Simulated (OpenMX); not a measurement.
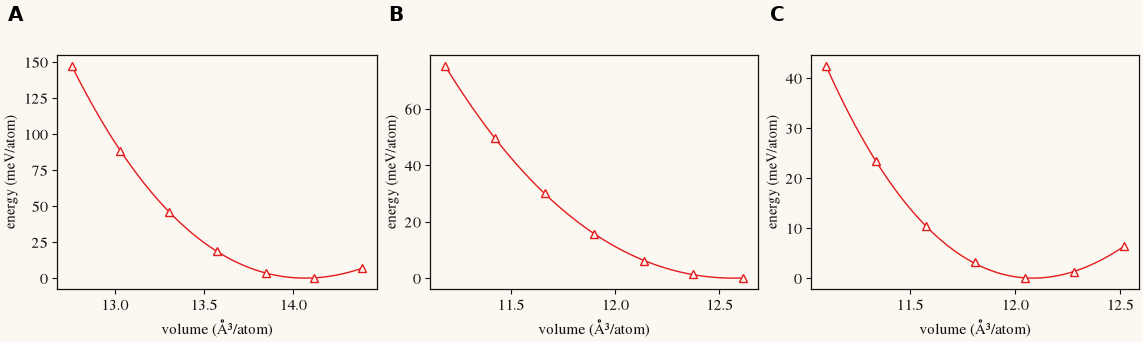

Each panel shows the energy against volume for one of these solids: Cu, Fm-3m (No. 225); Ru, P6_3/mmc (No. 194); ZnO, P6_3mc (No. 186).

Method: DFT in numerical atomic orbitals with pseudopotentials, no spin polarisation; energies at scaled volumes of the given cell, shape and fractions fixed, counted from the fit's minimum, third-order Birch-Murnaghan fit (OpenMX 3.8.5). Level: PBE.

**Match the panels to the solids.**

A is Ru (energy from 0 meV/atom to 147 meV/atom, V0 14.07 Å³/atom, B0 318 GPa); B is ZnO (energy from 0.04 meV/atom to 75.19 meV/atom, V0 12.57 Å³/atom, B0 129 GPa); C is Cu (energy from 0.06 meV/atom to 42.40 meV/atom, V0 12.09 Å³/atom, B0 142 GPa).

For Cu, limits of the calculation: one d function on a transition metal.

For Ru, limits of the calculation: the atomic fractions, and in a volume scan the shape, are frozen while scaling, which makes layered, chain and framework solids too stiff.

For ZnO, limits of the calculation: the fit and the printed pressures may not fully agree, or the minimum may lie near the end of the range; one d function on a transition metal; the atomic fractions, and in a volume scan the shape, are frozen while scaling, which makes layered, chain and framework solids too stiff.

Run times: 21 of the runs behind this (PBE single point) took 23 s to 7.5 min of wall time each (median 2 min), on one thread of various Arm Neoverse and Intel Xeon processors. Launch command of the longest: `openmx Ru.dat -nt 1 > Ru.std`. The hosts were shared with other jobs, which can slow a run.
